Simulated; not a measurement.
## Single-point calculation, with input and output: MoSi2 (part 2 of 2)

The same run, continued: MoSi2 (slab, 24 atoms in the cell); DFT PBEsol, scalar-relativistic, plane waves, PAW, no spin polarisation; cutoff 420 eV, 8×6×1 k-mesh, Gaussian smearing of 0.1 eV. The structure derives from an entry of the Crystallography Open Database. It belongs to a series of runs on one base structure; here: (2 1 1) slab cut from the bulk.

Geometry of the input (Å; fractional positions):
```
4.5146  0.0000  0.0000
1.1334  6.2809  0.0000
0.0000  0.0000  25.7576
Si 0.5460  0.8054  0.2912
Si 0.0991  0.6139  0.3092
Mo 0.6451  0.4193  0.3274
Si 0.1911  0.2248  0.3457
Si 0.7441  0.0332  0.3636
Mo 0.2902  0.8386  0.3819
Si 0.8362  0.6441  0.4002
Si 0.3892  0.4525  0.4181
Mo 0.9352  0.2580  0.4364
Si 0.4813  0.0634  0.4546
Si 0.0343  0.8718  0.4726
Mo 0.5803  0.6773  0.4909
Si 0.1263  0.4827  0.5091
Si 0.6794  0.2912  0.5271
Mo 0.2254  0.0966  0.5454
Si 0.7714  0.9020  0.5636
Si 0.3245  0.7105  0.5816
Mo 0.8705  0.5159  0.5998
Si 0.4165  0.3214  0.6181
Si 0.9695  0.1298  0.6361
Mo 0.5156  0.9352  0.6543
Si 0.0616  0.7407  0.6726
Si 0.6146  0.5491  0.6906
Mo 0.1606  0.3546  0.7088
```

**Output, continued**
```
  k-point 0: bands = ["-55.9244", "-55.9189", "-55.9122", "-55.8907", "-55.8767", "-55.8371", "-55.7777", "-55.7444", "-30.2651", "-30.2620", "-30.2287", "-30.2089", "-30.1851", "-30.1584", "-30.1265", "-30.0993", "-30.0859", "-30.0740", "-30.0679", "-30.0582", "-30.0515", "-30.0412", "-30.0343", "-30.0141", "-30.0066", "-29.9890", "-29.9754", "-29.9587", "-29.9476", "-29.9205", "-29.8786", "-29.8452", "-8.4532", "-7.5802", "-6.3938", "-5.1017", "-5.0716", "-5.0624", "-4.4779", "-4.3742", "-3.9414", "-3.5038", "-3.3768", "-3.0953", "-2.4461", "-1.6024", "-1.5168", "-0.7865", "-0.7724", "-0.6028", "-0.4086", "-0.3118", "-0.2268", "0.2705", "0.2950", "0.5192", "0.7788", "1.0760", "1.1296", "1.2399", "1.3664", "1.4708", "1.6066", "1.6454", "1.6931", "1.8001", "1.9385", "2.0559", "2.1025", "2.2043", "2.2475", "2.3738", "2.4981", "2.5335", "2.6958", "2.7328", "2.8181", "2.9029", "3.0702", "3.1871", "3.2812", "3.3735", "3.4790", "3.8197", "3.9045", "4.2324", "4.4215", "4.4767", "4.7234", "4.8907", "5.1516", "5.4656", "5.6553", "5.7113", "5.9157", "6.1250", "6.2683", "6.5364", "6.6313", "6.7470", "6.9517", "7.0707", "7.2515", "7.4028", "7.5021", "7.5913", "7.7422", "7.9277", "8.0662", "8.2702", "8.3775", "8.4472"]
  k-point 1: bands = ["-55.9242", "-55.9189", "-55.9122", "-55.8910", "-55.8767", "-55.8371", "-55.7777", "-55.7444", "-30.2632", "-30.2598", "-30.2310", "-30.2055", "-30.1859", "-30.1599", "-30.1256", "-30.0995", "-30.0909", "-30.0734", "-30.0689", "-30.0576", "-30.0504", "-30.0425", "-30.0350", "-30.0135", "-30.0094", "-29.9870", "-29.9740", "-29.9591", "-29.9475", "-29.9211", "-29.8774", "-29.8450", "-8.3420", "-7.4761", "-6.3098", "-5.9611", "-5.2694", "-4.9734", "-4.3627", "-4.2327", "-3.9188", "-3.3633", "-3.2864", "-2.7913", "-2.3341", "-1.6830", "-1.3482", "-0.9396", "-0.6527", "-0.5648", "-0.4895", "-0.1963", "-0.0691", "0.2515", "0.3315", "0.4112", "0.6097", "0.7685", "0.9605", "1.0020", "1.1220", "1.4107", "1.5387", "1.6459", "1.7240", "1.9913", "2.0045", "2.1654", "2.2120", "2.2678", "2.3724", "2.4196", "2.5265", "2.5633", "2.6297", "2.6739", "2.8037", "2.8818", "2.9995", "3.1216", "3.3545", "3.4298", "3.5734", "3.7360", "3.8434", "4.2027", "4.3313", "4.4715", "4.7433", "4.8656", "5.2086", "5.4474", "5.6768", "5.9554", "6.0341", "6.2884", "6.3843", "6.5653", "6.7007", "6.8639", "6.9002", "6.9855", "7.2224", "7.4257", "7.5227", "7.6305", "7.8492", "7.9320", "8.1232", "8.2394", "8.3143", "8.4380"]
  k-point 2: bands = ["-55.9239", "-55.9189", "-55.9121", "-55.8915", "-55.8766", "-55.8370", "-55.7778", "-55.7443", "-30.2642", "-30.2489", "-30.2338", "-30.2024", "-30.1861", "-30.1618", "-30.1314", "-30.0997", "-30.0893", "-30.0750", "-30.0712", "-30.0572", "-30.0511", "-30.0456", "-30.0358", "-30.0141", "-30.0114", "-29.9837", "-29.9715", "-29.9601", "-29.9471", "-29.9221", "-29.8752", "-29.8446", "-8.0147", "-7.1708", "-6.7955", "-6.0447", "-6.0015", "-4.9625", "-4.8158", "-4.2737", "-3.5771", "-3.0602", "-2.5506", "-2.5184", "-2.0821", "-1.7050", "-1.2572", "-1.0284", "-0.7873", "-0.6511", "-0.4384", "-0.3007", "-0.0464", "0.0577", "0.1693", "0.3276", "0.6285", "0.6660", "0.8326", "1.0504", "1.1296", "1.3268", "1.4519", "1.6268", "1.6941", "1.8039", "1.9436", "2.1428", "2.2505", "2.2927", "2.3865", "2.4227", "2.4775", "2.5698", "2.6805", "2.7415", "2.8114", "2.8842", "2.9630", "3.1308", "3.2709", "3.4115", "3.6093", "3.8323", "3.9524", "4.1192", "4.1785", "4.4903", "4.5766", "4.9195", "5.1391", "5.6806", "5.7108", "6.0793", "6.3163", "6.5010", "6.6186", "6.7998", "6.8630", "6.9947", "7.0503", "7.1213", "7.2752", "7.3979", "7.6049", "7.6937", "7.8238", "7.8864", "8.0799", "8.1168", "8.3122", "8.3884"]
  k-point 25: bands = ["-55.9241", "-55.9188", "-55.9120", "-55.8906", "-55.8766", "-55.8370", "-55.7775", "-55.7443", "-30.2650", "-30.2616", "-30.2286", "-30.2092", "-30.1852", "-30.1586", "-30.1282", "-30.1149", "-30.0893", "-30.0761", "-30.0714", "-30.0627", "-30.0536", "-30.0425", "-30.0347", "-30.0157", "-30.0071", "-29.9902", "-29.9774", "-29.9593", "-29.9547", "-29.9224", "-29.8794", "-29.8492", "-6.6405", "-6.0458", "-5.4427", "-5.4329", "-5.1799", "-5.0774", "-4.7444", "-4.6886", "-4.2227", "-3.9775", "-3.8828", "-3.7407", "-3.3641", "-3.0978", "-2.5414", "-2.3183", "-0.9709", "-0.9331", "-0.3950", "-0.2173", "-0.1052", "0.0986", "0.2859", "0.5285", "0.6102", "0.9702", "1.2287", "1.3725", "1.4758", "1.6184", "1.8750", "1.9422", "1.9639", "2.0197", "2.0655", "2.3070", "2.3960", "2.4506", "2.5585", "2.5897", "2.6533", "2.7526", "2.8265", "2.9444", "3.0512", "3.2156", "3.2707", "3.5856", "3.6998", "3.7077", "3.9720", "3.9905", "4.0812", "4.1957", "4.2588", "4.2863", "4.5118", "4.5914", "4.8315", "5.2428", "5.4503", "5.5836", "5.7793", "5.9863", "6.1792", "6.2553", "6.4348", "6.5048", "6.7606", "6.8089", "6.8433", "7.0575", "7.1730", "7.2630", "7.2768", "7.6800", "7.8982", "7.9181", "8.1338", "8.4976"]
```

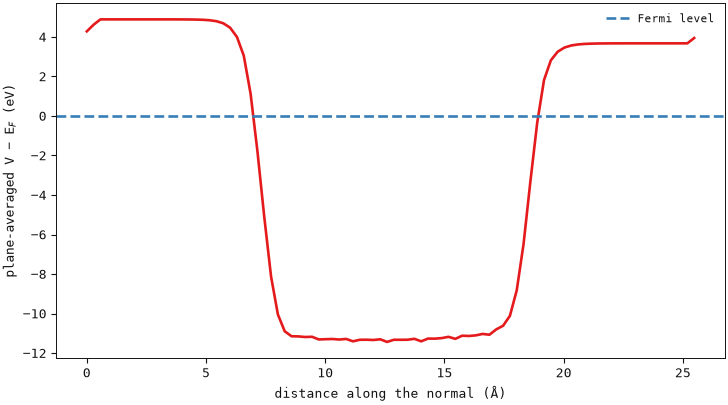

**Figure 1.** Plane average of the electrostatic potential energy of an electron across the cell, from the Fermi level. The vacuum level lies 3.68 eV above the Fermi level on the upper side and 4.89 eV on the lower.

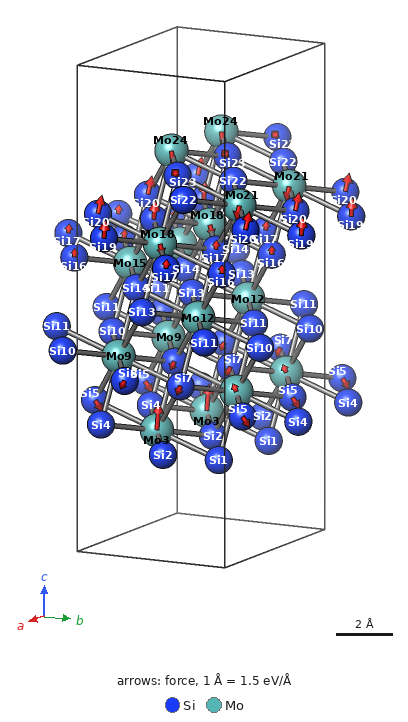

**Figure 2.** Forces on the atoms as red arrows (ball-and-stick view of the 2 × 1 repeat of the cell, with the vacuum cut short, seen slightly off an axis; bonded neighbours outside the cell are drawn too; atoms are numbered from 1 in the order of the input); the smallest are left out. The largest act on Mo24 (2.39 eV/Å); Mo3 (1.51 eV/Å); Si19, Si20 (1.08 eV/Å); Mo21 (0.86 eV/Å), among others. The geometry is not a stationary point of this energy.

**Key numbers**

| quantity | value |
| --- | --- |
| outcome | converged |
| electrons treated | 176 |
| free energy | −49127.0214 eV |
| work function, top face | 3.68 eV |
| work function, bottom face | 4.89 eV |
| Fermi energy | 4.538 eV |
| gap on the k-point mesh | none (metallic) |
| work function (upper face) | 3.68 eV |
| largest force (length of the vector) | 2.392 eV/Å |
| hardware | 2 threads of AMD EPYC (Zen 3), 32 GiB of memory available, shared host |
| wall time | 1.8 min (CPU time 3.6 min) |
| peak memory | 2.2 GiB |
